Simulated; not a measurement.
System: W, space group Fm-3m (No. 225).

The given structure:
```
CELL_PARAMETERS angstrom
0.00000 2.01946 2.01946
2.01946 0.00000 2.01946
2.01946 2.01946 0.00000
ATOMIC_POSITIONS crystal
W 0.00000 0.00000 0.00000
```

One of the inputs:
```
crystal:
  lattice:
    - [0.0, 2.0194583322, 2.0194583322]
    - [2.0194583322, 0.0, 2.0194583322]
    - [2.0194583322, 2.0194583322, 0.0]
  atoms:
    - { symbol: W, position: [0.0, 0.0, 0.0] }
basis:
  ecutwfc: 420
kpoints:
  mp_grid: { grid: [20, 20, 20] }
hamiltonian:
  xc: pbe
scf:
  occupations: { method: fermi_dirac, width: 0.15 }
output:
  eigenvalues: true
phonons:
  method: dfpt
  eigenvectors: true
  qmesh: [2, 2, 2]
  temperatures: { t_max: 1000, t_step: 100 }
  qpath:
    path:
      - [[0.0, 0.0, 0.0], [0.5, 0.0, 0.5], [0.625, 0.25, 0.625]]
      - [[0.375, 0.375, 0.75], [0.0, 0.0, 0.0], [0.5, 0.5, 0.5], [0.5, 0.25, 0.75], [0.5, 0.0, 0.5]]
    npoints: 8
```

Command:
```bash
dft run input.yaml --threads 1 --pin off --max-ram 3072MiB --backend cpu --events-out ev --progress --plain --runs-dir out
```

Computed with an electronic-structure code: mode Grüneisen parameters, minus d ln(frequency) over d ln(volume), from cells at 0.98 and 1.02 times the rest volume with shape and atoms relaxed, modes matched by rank; plane waves with PAW datasets, Γ-centred k mesh. Level: PBE, no spin polarisation.

```tsv
setting	value
wave cutoff	420 eV
k mesh	20×20×20
occupations	Fermi–Dirac
smearing width	0.15 eV
phonon method	linear response
q mesh	2×2×2
```

What does the calculation give for the mode Grüneisen parameters against frequency?

They run from 1.95 to 8.89; none is negative, so every mode shown stiffens under compression.

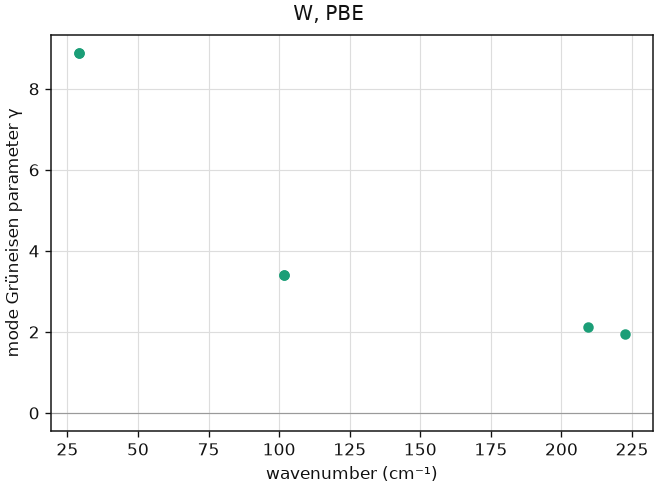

Limits of the calculation: levels loosely converged; metal sensitive to the k mesh; vibrations at or below zero.

Wall-clock times: PBE single point (2 runs), 1.6 to 2.3 s each; PBE cell relaxation, 8.3 s; PBE phonon run (3 runs), 58 to 62 s each. They ran on one thread of Intel Xeon Platinum 8488C (Sapphire Rapids). The times give a sense of scale, and aren't a controlled comparison. The hosts were shared, and the program was a development build.
